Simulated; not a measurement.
## A series of single points on WTe2

System: WTe2 (6 atoms in the cell).
Method: DFT PBE+D3(BJ), scalar-relativistic, plane waves, PAW, no spin polarisation.

The 7 runs differ only in the geometry, by a shift of atoms along one path in a fixed cell. The shift s is measured from run 4: W5 moves along the Cartesian direction (0.00, −1.00, 0.00), and Te1, Te2, Te3, Te4 and W6 with it in fixed proportion. The structure derives from a Materials Project entry.

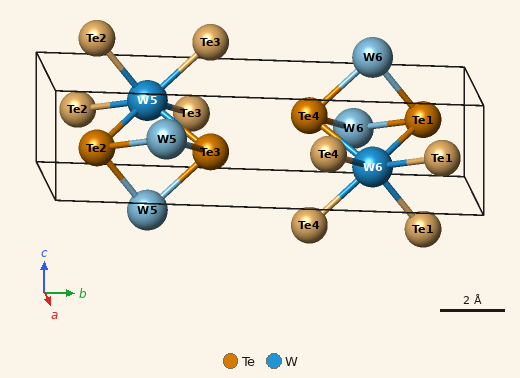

Figure 1. The structure of run 4 (ball-and-stick view of the cell of the calculation, set on other vectors, seen at an oblique angle; neighbours outside the cell are drawn fainter; atoms are numbered from 1 in the order of the input).

**Input of run 4**
```yaml
crystal:
  lattice:
    - [3.4998763255, 0.0, 0.0]
    - [-1.7499381628, 3.030981808, 0.0]
    - [0.0, 0.0, 13.743210861]
  atoms:
    - { symbol: Te, position: [0.2087751091, 0.6666666667, 0.8828349684] }
    - { symbol: Te, position: [0.7912248909, 0.3333333333, 0.1171650316] }
    - { symbol: Te, position: [0.7912248909, 0.3333333333, 0.3828349684] }
    - { symbol: Te, position: [0.2087751091, 0.6666666667, 0.6171650316] }
    - { symbol: W, position: [0.4581948882, 0.6666666667, 0.25] }
    - { symbol: W, position: [0.5418051118, 0.3333333333, 0.75] }
basis:
  ecutwfc: 420
kpoints:
  mp_grid: { grid: [6, 6, 1] }
hamiltonian:
  xc: pbe
  dispersion: d3bj
scf:
  occupations: { method: gaussian, width: 0.05 }
output:
  forces: true
  stress: true
  eigenvalues: true
```

Command:
```bash
dft run input.yaml --threads 2 --pin off --max-ram 4096MiB --backend cpu --events-out ev --progress --plain --runs-dir out
```

Run 3 differs from it as follows:
```diff
-    - { symbol: Te, position: [0.2087751091, 0.6666666667, 0.8828349684] }
-    - { symbol: Te, position: [0.7912248909, 0.3333333333, 0.1171650316] }
-    - { symbol: Te, position: [0.7912248909, 0.3333333333, 0.3828349684] }
-    - { symbol: Te, position: [0.2087751091, 0.6666666667, 0.6171650316] }
-    - { symbol: W, position: [0.4581948882, 0.6666666667, 0.25] }
-    - { symbol: W, position: [0.5418051118, 0.3333333333, 0.75] }
+    - { symbol: Te, position: [0.1847983823, 0.618713213, 0.8828349684] }
+    - { symbol: Te, position: [0.8152016177, 0.381286787, 0.1171650316] }
+    - { symbol: Te, position: [0.8152016177, 0.381286787, 0.3828349684] }
+    - { symbol: Te, position: [0.1847983823, 0.618713213, 0.6171650316] }
+    - { symbol: W, position: [0.4822300045, 0.7147368991, 0.25] }
+    - { symbol: W, position: [0.5177699955, 0.2852631009, 0.75] }
```

**Results, with one run withheld**

```tsv
run	shift s of W5 (Å)	free energy per atom, from the lowest run given (meV)	pressure (GPa)	gap on the mesh (eV)	force along the path (eV/Å)
1	−0.4370	52.88	1.99	0.64	0.313
2	−0.2913	41.22	1.70	0.64	0.616
3	−0.1457	?	?	?	?
4	0.0000	9.33	1.03	0.72	0.541
5	0.1457	0.01	0.85	0.77	0.204
6	0.2913	0.00	0.88	0.80	−0.204
7	0.4370	9.46	1.11	0.79	−0.554
```

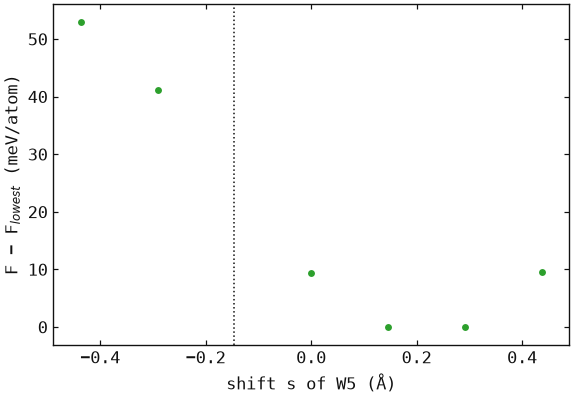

Figure 2. Free energy per atom of the runs given; the dotted line marks run 3.

Estimate the energy of run 3 from the others.

A cubic polynomial in the coordinate, fitted to the 6 runs given, misses them by at most 1.05 meV per atom. With x = s − 0.0243, it reads F = 8.0629 − 82.508 x + 127.02 x² + 202.67 x³ (meV per atom). At run 3 it gives 24.76 meV per atom, and the run itself gives 24.80. The slope of the fit gives a force −dF/ds of 0.649 eV/Å along the path (summed over the atoms that move), and the printed forces give 0.697 eV/Å. The fit has its minimum at s = 0.2389 Å. The gap on the mesh lies between 0.64 eV (run 1) and 0.80 eV (run 6); run 3 has 0.67 eV. These are gaps of this functional on this mesh, which can miss the band edges; they aren't the measured gap.

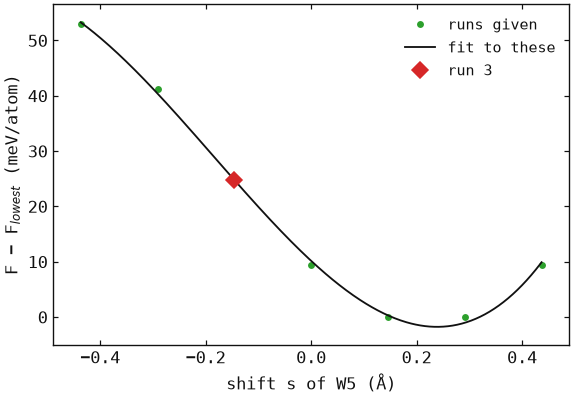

Figure 3. The fit and the withheld run.

**Output, shortened to warnings, some set-up lines, iterations and results (run 3)**
```
Basis set: ecut = 420 eV, 2835 PW (Γ), exchange–correlation on 48×48×192 points (8 copies of the dense FFT grid, shifted against one another)
Symmetry: 4 space group operations
k-points: 20 of 36
Initial density: superposition of atomic densities (neutral atoms: chi_scale 0, normalization atom), corrected by the library's trained network
[...]
SCF iter   1: F=—  HF=-48692.624387 eV  |F-HF|=—  |Δ(HF+E_count)|=         —  Δρ=4.31e-3  dr2=1.16e-2  ethr=1.77e-3  ⟨swp⟩=7.6  Hψ=5028  notcnv=0  defer=1
SCF iter   2: F=—  HF=-48692.631040 eV  |F-HF|=—  |Δ(HF+E_count)|=   6.65e-3  Δρ=2.50e-3  dr2=4.03e-3  ethr=1.26e-5  ⟨swp⟩=2.0  Hψ=1837  notcnv=0  defer=14
SCF iter   3: F=—  HF=-48692.634176 eV  |F-HF|=—  |Δ(HF+E_count)|=   3.14e-3  Δρ=1.05e-3  dr2=1.00e-3  ethr=4.38e-6  ⟨swp⟩=2.0  Hψ=1339  notcnv=0  defer=4
SCF iter   4: F=—  HF=-48692.634789 eV  |F-HF|=—  |Δ(HF+E_count)|=   6.13e-4  Δρ=1.19e-4  dr2=2.38e-5  ethr=1.09e-6  ⟨swp⟩=2.0  Hψ=1435  notcnv=0  defer=4
SCF iter   5: F=—  HF=-48692.634794 eV  |F-HF|=—  |Δ(HF+E_count)|=   5.37e-6  Δρ=3.83e-5  dr2=3.29e-6  ethr=2.59e-8  ⟨swp⟩=3.0  Hψ=1971  notcnv=0  defer=4
SCF iter   6: F=—  HF=-48692.634796 eV  |F-HF|=—  |Δ(HF+E_count)|=   1.41e-6  Δρ=9.88e-6  dr2=3.46e-7  ethr=3.57e-9  ⟨swp⟩=3.0  Hψ=1835  notcnv=0  defer=4
SCF iter   7: F=-48692.634796 eV  HF=-48692.634796 eV  |F-HF|=1.99e-8  |Δ(HF+E_count)|=   5.09e-8  Δρ=3.55e-6  dr2=4.44e-8  ethr=1.09e-10  ⟨swp⟩=8.9  Hψ=4245  notcnv=0
SCF 1 converged in 7 iterations: F = -48692.634796 eV  dr2 = 4.44e-8
SCF converged after 7 iterations
Free energy (F): -48692.634796 eV
Harris-Foulkes:  -48692.634796 eV  (|F-HF|=1.99e-8)
Internal energy: -48692.634796 eV  (E = F + TS)
E sigma→0 (E₀):  -48692.634796 eV
Fermi energy:    13.883880 eV
--- Per-component energies (eV) ---
  E_band       = -1155.120052
  E_kinetic    = 1630.160664
  E_local      = -6566.519139  (includes V_loc(G=0)·N_el)
  E_nonlocal   = -1236.433714
  E_hartree    = 3844.421764
  E_xc         = -1033.571602
  E_vxc        = -897.826035  (∫ρ·V_xc dr)
  E_paw        = -35776.769720  (= ΣΔE_a)
  E_vpaw       = -1773.339461  (= ΣTr[D̂ρ^β])
  E_aug_tail   = -0.000752  (compensation charges beyond the density's cutoff)
  E_ewald      = -9550.631912
  E_disp       = -3.290386  (pairwise vdW)
  E_smearing   = -0.000000  (= −TS)
  E_closure    = -0.000000  (closes the sum)
  Σ components = -48692.634796   (vs F -48692.634796, Δ=0.00e0)
--- Forces (eV/Å), atoms counted from 1 ---
  atom   1  Te     0.16212843     0.13159384    -0.33809283
  atom   2  Te    -0.16212843    -0.13159384     0.33809283
  atom   3  Te    -0.16212843    -0.13159384    -0.33809283
  atom   4  Te     0.16212843     0.13159384     0.33809283
  atom   5  W     -0.17461492    -0.08584903     0.00000000
  atom   6  W      0.17461492     0.08584903     0.00000000
  max |Σ_I F_I| component: 2.78e-17 eV/Å
--- Stress (GPa, compression-positive) ---
        0.188565       0.278727       0.000000
        0.278727       0.339561       0.000000
        0.000000       0.000000       3.501368
  P = ⅓ Tr σ = 1.3432 GPa (13.432 kbar)
```

Notes: Spin–orbit coupling is left out, which matters for W.

Cost: 7 timed runs behind this (PBE+D3(BJ) single point; inputs of 6 atoms) took 15 to 22 s of wall time each (median 18 s), on 2 threads of Intel Xeon at 2.5 GHz (Skylake/Cascade Lake). The hosts were shared with other jobs. The program was a development build.
